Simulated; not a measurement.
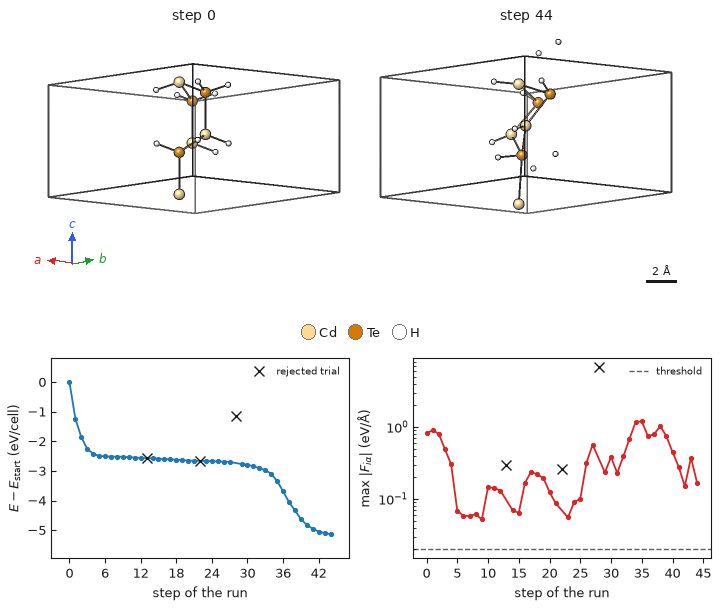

First and last geometry of a relaxation of a wire of composition Cd3Te3H10, with the history of the run. A ball-and-stick model of the cell of the calculation, with the vacuum cut short, seen from a free direction.

Case: wire along [0 0 1], 6 atoms a period, capped with H.

Level of theory: DFT PBE, scalar-relativistic, plane waves, PAW. Set-up: plane-wave cutoff 420 eV; k-point mesh 1 × 1 × 5; occupations gaussian; smearing width 0.05 eV; no spin polarisation; cell relaxed at fixed a, b, alpha, beta, gamma; force threshold 0.02 eV/Å; at most 45 steps.

### What do the curves and the structures tell?

The relaxation stopped without meeting its thresholds, so the last structure isn't shown to be converged. It used up its limit of 45 steps. The energy falls by 5.133 eV per cell of the calculation in 41 accepted moves (44 points after the start). Largest force component: 0.81 eV/Å at the start, 0.17 eV/Å at the end. The line search rejected the trial steps at points 13, 22, 28 of the run, counted from 0. An H atom moves most relative to the centre of the atoms: 2.58 Å. By element the largest moves are H 2.58 Å, Te 1.11 Å, Cd 0.94 Å. Along the periodic axis the drawn cell goes c 7.665 → 8.198 Å (+6.9 %). Near-neighbour distances that change, for instance: H–H 3.667 → 0.756 Å, H–Te 1.660 → 3.750 Å, H–Te 1.660 → 3.643 Å, Cd–H 1.700 → 3.186 Å. New near contacts form, among them: H–H (3.67 → 0.76 Å). Near contacts open, among them: Cd–H (1.70 → 3.10 Å), Cd–H (1.70 → 3.19 Å), H–Te (1.66 → 3.64 Å), H–Te (1.66 → 3.75 Å). Bond angles that change, for instance: Cd–Te–H 109.6° → 79.5°, Cd–Te–Cd 109.6° → 86.0°, Cd–Te–Cd 109.6° → 86.5°.

```
step  E − E(0), meV/atom  largest force component, eV/Å      note
   0                0.00                         0.8118          
   1              -77.35                         0.9032          
   2             -116.23                         0.7976          
   3             -140.88                         0.4893          
   4             -151.34                         0.3028          
   5             -156.00                         0.0689          
   6             -156.81                         0.0583          
   7             -157.05                         0.0582          
   8             -157.30                         0.0614          
   9             -157.65                         0.0520          
  10             -158.53                         0.1473          
  12             -160.00                         0.1310          
  14             -160.86                         0.0697          
  15             -161.61                         0.0642          
  17             -163.03                         0.2387          
  19             -164.69                         0.1950          
  21             -165.93                         0.0870          
  23             -166.41                         0.0555          
  24             -166.89                         0.0904          
  26             -167.87                         0.3157          
  28              -71.04                         6.8130  rejected
  30             -174.38                         0.3828          
  31             -177.62                         0.2287          
  33             -185.99                         0.6835          
  35             -208.93                         1.1932          
  37             -253.26                         0.7906          
  39             -289.05                         0.7460          
  40             -301.24                         0.4484          
  42             -315.25                         0.1508          
  44             -320.78                         0.1668
```

Time and hardware: a run of the PBE cell relaxation behind this (16 atoms in its input) lasted 5.9 min of wall time on 4 threads of Intel Xeon Platinum 8488C (Sapphire Rapids), with a peak memory of 2.2 GiB. The command was `dft run input.yaml --threads 4 --pin off --max-ram 11264MiB --backend cpu --events-out ev --progress --plain --runs-dir out`. The host was shared, and the program was a development build.
